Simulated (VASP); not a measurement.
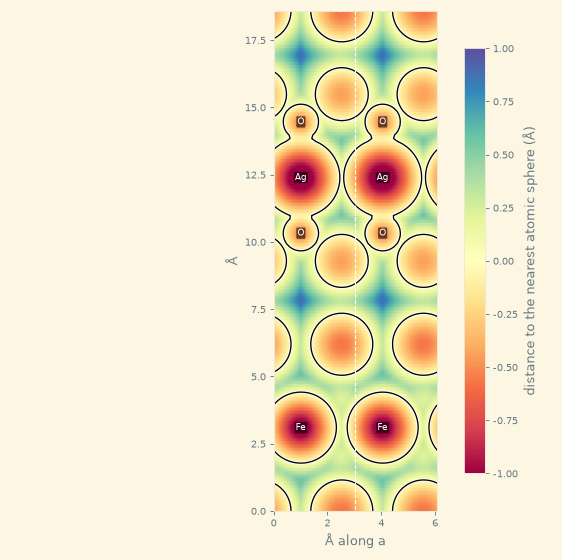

Map of the distance to the nearest atomic sphere in FeAgO2 (R-3m), computed on the section y = 0.667 (parallel to a and c; the dashed line is one cell). The black line marks the spheres' surfaces; positive values are empty space; unlabelled circles belong to atoms above or below the section.

Atoms are hard spheres with covalent radii (Cordero): Ag 1.45 Å, Fe 1.32 Å, O 0.66 Å.

The cell is taken from an entry of the Crystallography Open Database, as set up for an electronic-structure calculation.

```cif
data_structure
_symmetry_space_group_name_H-M 'R-3m:H'
_symmetry_Int_Tables_number 166
_cell_length_a 3.0391
_cell_length_b 3.0391
_cell_length_c 18.5900
_cell_angle_alpha 90.000
_cell_angle_beta 90.000
_cell_angle_gamma 120.000
_cell_volume 148.70
loop_
_atom_site_label
_atom_site_type_symbol
_atom_site_symmetry_multiplicity
_atom_site_Wyckoff_symbol
_atom_site_fract_x
_atom_site_fract_y
_atom_site_fract_z
_atom_site_occupancy
Ag1 Ag 3 a 0.00000 0.00000 0.00000 1
Fe1 Fe 3 b 0.33333 0.66667 0.16667 1
O1 O 6 c 0.66667 0.33333 0.22213 1
```

### Where is the largest hole in this section, and how large is it?

At 0.333, 0.667, 0.422 (fractional), where the distance reaches 0.96 Å; it is enclosed by 3 Fe + 3 Ag (then 3 O) in an octahedral arrangement. It is the largest hole of the crystal.

### How much of the crystal lies outside the spheres?

About 50 % of the cell's volume, and 48 % of this section's area.

### What can pass through?

The largest sphere that fits anywhere has a diameter of 1.91 Å; the largest that can travel through the crystal, about 1.1 Å.

Timing: the PBE single point behind this (4 atoms in its input) took 18 min (wall time) on one MPI rank of Intel Xeon Platinum 8488C (Sapphire Rapids). Launch command: `mpirun -np 1 vasp_std > vasp.out`. The host was shared, so the time is rough.
